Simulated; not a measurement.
Si32C: several calculations on one system

**1. Relaxation**

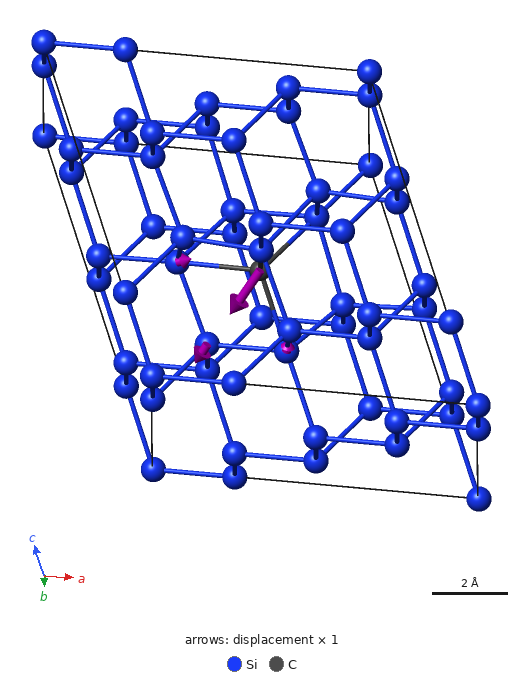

A relaxation of a defect cell of composition Si32C. The starting structure is drawn; purple arrows show the displacements, at their true length.

The picture is a ball-and-stick view of the cell of the calculation (origin shifted), seen from a free direction.

Case: C interstitial, charge +0, atoms relaxed at the host's cell.

Level of theory: DFT PBEsol, scalar-relativistic, plane waves, PAW. Set-up: plane-wave cutoff 420 eV; k-point mesh 3 × 3 × 3; occupations gaussian; smearing width 0.02 eV; no spin polarisation; atoms relaxed in a fixed cell; force threshold 0.025 eV/Å; at most 45 steps.

Question: Atoms of which element are displaced furthest, and by how much?

Answer: Carbon: up to 1.56 Å, against 0.68 Å for silicon.

Question: Describe the change and its energy.

Answer: Over 13 accepted moves (14 points after the start) the energy falls by 3.319 eV per cell of the calculation. The largest force component goes from 1.7 to 0.02 eV/Å. 1 step only repeated the SCF at the same geometry. The largest move is that of the C atom, 1.56 Å along [−1 0 −1]. By element the largest moves are C 1.56 Å, Si 0.68 Å. The lattice vectors keep their values. Among the contacts that change: C–Si 2.413 → 3.654 Å, C–Si 2.406 → 3.630 Å, C–Si 2.640 → 1.752 Å, Si–Si 2.241 → 2.869 Å. New near contacts form: C–Si (2.64 → 1.75 Å). Bond angles that change, for instance: Si–Si–C 173.4° → 123.3°, Si–Si–C 70.3° → 104.0°, Si–Si–C 75.9° → 105.0°. Cost: 5.6 min on 4 threads of Intel(R) Xeon(R) Platinum 8488C (Sapphire Rapids), with other jobs on the host, peak memory 2 GiB.

**2. Relaxation**

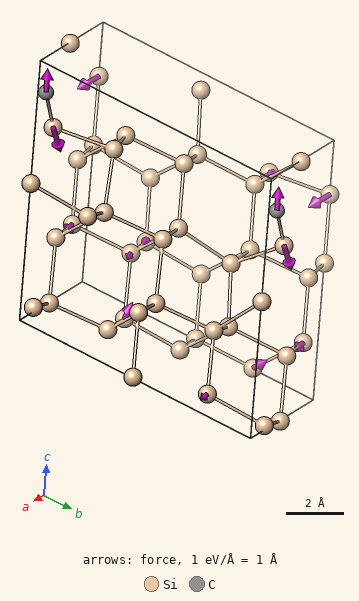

Starting geometry of a defect cell of composition Si32C (cell charge +1) with the computed forces as purple arrows. The picture is a ball-and-stick view of the cell of the calculation, seen slightly off an axis.

Case: C interstitial, charge +1, atoms relaxed at the host's cell.

Method: DFT PBEsol, scalar-relativistic, plane waves, PAW. (plane-wave cutoff 420 eV; k-point mesh 3 × 3 × 3; occupations gaussian; smearing width 0.02 eV; collinear spin; atoms relaxed in a fixed cell; force threshold 0.025 eV/Å; at most 45 steps)

What follows when this structure is relaxed?

It isn't relaxed: the largest force vector, on a Si atom, is 1.19 eV/Å. The final displacements follow the starting forces only in part (cosine between the two patterns 0.70). The largest move is that of a Si atom, 0.066 Å roughly along [−3 1 −3]. By element the largest moves are Si 0.066 Å, C 0.036 Å. The lattice vectors keep their values. Among the contacts that change: Si–Si 2.420 → 2.352 Å, Si–Si 2.285 → 2.330 Å, C–Si 1.788 → 1.831 Å, Si–Si 2.390 → 2.348 Å. Bond angles that change, for instance: Si–Si–Si 130.5° → 134.0°, Si–Si–C 107.4° → 104.2°, Si–Si–Si 103.3° → 105.8°. After 3 geometry steps the energy has fallen by 0.114 eV per cell of the calculation. The largest force component goes from 1.2 to 0.024 eV/Å. The run took 4.7 min on 4 threads of Intel(R) Xeon(R) Platinum 8488C (Sapphire Rapids), with other jobs on the host, peak memory 2.5 GiB.

Limits of the set-up: the cell is charged, on a uniform background, and energies carry no finite-size correction.

**3. Defect**

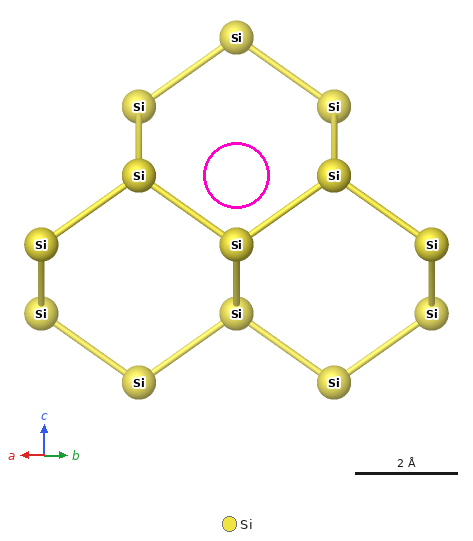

Perfect Si. A ball-and-stick model of the atoms within 4.6 Å of one point, in a slice 4.2 Å thick across the line of sight, seen along [110].

The calculation used an electronic-structure code, DFT PBEsol, scalar-relativistic, plane waves, PAW. (plane-wave cutoff 420 eV; k-point mesh 3 × 3 × 3; occupations gaussian; smearing width 0.02 eV; no spin polarisation) The cell is small and the k-mesh coarse, so the numbers are rough. The axes drawn are those of the host's conventional cell.

An extra carbon atom is put between the host's atoms (an interstitial) at the ringed place, in charge state 0. The supercell has 32 sites, and the atoms are relaxed at the host's cell.

### How do the neighbours respond?

The C atom starts at a place that has, in the undisturbed host, about 10 Si at 2.35 to 2.72 Å around it and ends with 3 Si at 1.75 to 1.81 Å. Of the host's atoms, a silicon atom moves furthest from its site, by 0.67 Å. The C atom itself moves about 1.63 Å from where it was put, the exact value depending on how a shift of the host is counted.

The relaxed defect, seen from the same direction:

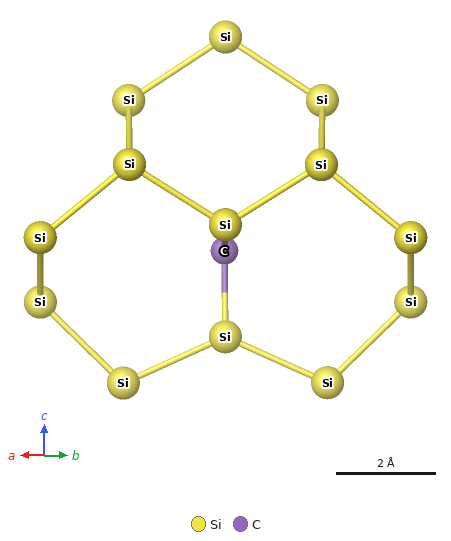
